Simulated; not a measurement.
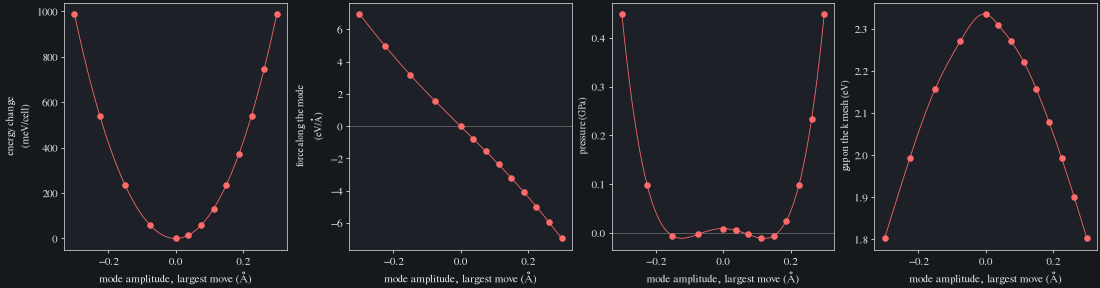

The picture above shows the energy change, force along the mode, pressure and gap on the k mesh against mode amplitude for SnO₂, space group I4_1/amd (No. 141).

The given structure:
```xyz
6
Lattice="-1.9995 1.9995 5.1021 1.9995 -1.9995 5.1021 1.9995 1.9995 -5.1021" Properties=species:S:1:pos:R:3 pbc="T T T"
Sn    0.0000    1.9995    2.5510
Sn    0.0000    0.0000    0.0000
O     0.0000    0.0000    8.1263
O     0.0000    1.9995    4.6290
O     0.0000    0.0000    2.0779
O     0.0000    1.9995    0.4731
```

Displacement pattern for amplitude 1 (x, y, z for each atom, in the order of the cell):
```
atom     x      y     z
 Sn1  0.00   0.91  0.00
 Sn2  0.00  -0.91  0.00
  O3  0.00   1.00  0.00
  O4  0.00  -1.00  0.00
  O5  0.00   0.49  0.00
  O6  0.00  -0.49  0.00
```

How it was computed, with an electronic-structure code: a normal mode of the cell frozen into a crystal at growing amplitude, by plane-wave density functional theory with PAW datasets, free energies less that of the undisturbed cell, pressure positive in compression; scalar-relativistic. Level: r2SCAN, no spin polarisation.

wave cutoff 500 eV; k mesh 10×10×10; occupations Gaussian; smearing width 0.05 eV; k shift (0, 0, 0) (mesh steps); start relaxed.

The points at mode amplitude −0.225, −0.075, 0.15 and 0.3 follow from computed ones by symmetry.

Q: Is the starting structure at a minimum along this coordinate?

A: Yes: the energy rises on both sides of the starting structure, which is therefore a minimum along this path.

Q: How does the force along the mode vary with mode amplitude?

A: It falls from 7.0 eV/Å at mode amplitude −0.3000 Å to −7.0 eV/Å at 0.3000 Å, and changes sign near 0.000 Å.

The computed values:

```
mode amplitude, largest move (Å)  energy change (meV/cell)  force along the mode (eV/Å)  pressure (GPa)  gap on the k mesh (eV)
                         -0.3000                     989.0                          7.0           0.449                   1.802
                         -0.2250                     541.5                          5.0           0.098                   1.993
                         -0.1500                     235.2                          3.2          -0.006                   2.157
                         -0.0750                      57.9                          1.6          -0.003                   2.271
                          0.0000                       0.0                          0.0           0.009                   2.335
                          0.0375                      14.4                         -0.8           0.005                   2.309
                          0.0750                      57.9                         -1.6          -0.003                   2.271
                          0.1125                     131.1                         -2.4          -0.011                   2.222
                          0.1500                     235.2                         -3.2          -0.006                   2.157
                          0.1875                     371.4                         -4.1           0.025                   2.079
                          0.2250                     541.5                         -5.0           0.098                   1.993
                          0.2625                     746.9                         -6.0           0.233                   1.900
                          0.3000                     989.0                         -7.0           0.449                   1.802
```

Cost: 9 of the runs behind this (r2SCAN single point; inputs of 6 atoms) took 15 to 28 s of wall time each (median 20 s), on 2 threads of Arm Neoverse V2 or Intel Xeon 6975P-C (Granite Rapids). Launch command: `dft run input.yaml --threads 2 --pin off --max-ram 5120MiB --backend cpu --events-out ev --progress --plain --runs-dir out`. The hosts were shared, so the times are rough. The program was a development build.
